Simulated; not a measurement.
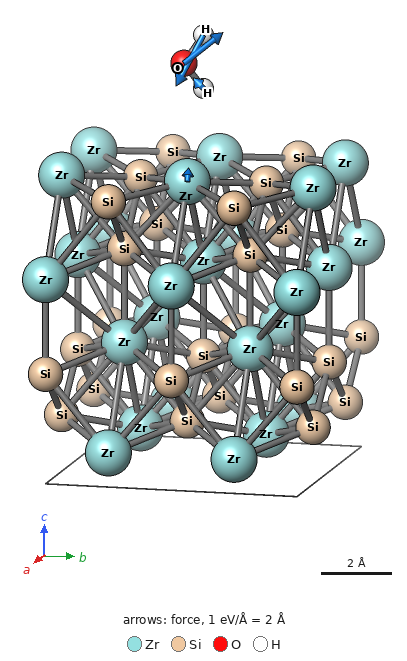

Starting geometry of a slab of composition Zr₁₆Si₁₆H₂O (cut from the Cmcm phase) with the computed forces as blue arrows. Style: ball-and-stick. Shown: the cell of the calculation, outlined in the plane, without the vacuum (origin shifted), slightly off an axis.

Case: 1 H2O a cell, upright, over a hollow Si-Si site. The slab is the (0 1 0) face of ZrSi with H2O on it. 16 atoms are held fixed.

Computed with an electronic-structure code, DFT PBE+D3(BJ), scalar-relativistic, plane waves, PAW. Settings: plane-wave cutoff 420 eV; k-point mesh 3 × 3 × 1; occupations gaussian; smearing width 0.1 eV; no spin polarisation; dipole correction; atoms relaxed in a fixed cell; force threshold 0.04 eV/Å; at most 100 steps.

Q: Is this structure relaxed? If not, where do the atoms go?

A: It isn't relaxed: the largest force vector, on an H atom, is 0.85 eV/Å. The final displacements have little in common with the starting forces (cosine between the two patterns 0.30). The energy falls by 0.635 eV per cell of the calculation in 15 accepted moves (18 points after the start). Largest force component left free by the constraints: 0.71 eV/Å at the start, 0.014 eV/Å at the end. The line search rejected the trial steps at points 11, 15 of the run, counted from 0. 1 step only repeated the SCF at the same geometry. The atom that moves furthest is an H atom (1.81 Å at 30° to the normal (−c side)). Largest moves by element: H 1.81 Å, O 1.16 Å, Zr 0.12 Å, Si 0.08 Å. The cell stays as it was. Some distances before and after: O–Zr 3.518 → 2.371 Å, Zr–Zr 3.275 → 3.380 Å, Si–Zr 2.775 → 2.852 Å, Si–Zr 3.014 → 2.951 Å. New near contacts form, among them: O–Zr (3.52 → 2.37 Å).

Limits of the set-up: the periodic images lie only 7.4 Å apart, so the values are limited by the cell's size.

Timing: the PBE+D3(BJ) relaxation behind this (35 atoms in its input) needed 12 min of wall time on 4 threads of Intel Xeon Platinum 8488C (Sapphire Rapids), with a peak memory of 4.8 GiB. Command: `dft run input.yaml --threads 4 --pin off --max-ram 10240MiB --backend cpu --events-out ev --progress --plain --runs-dir out`. The host was shared, and the program was a development build.
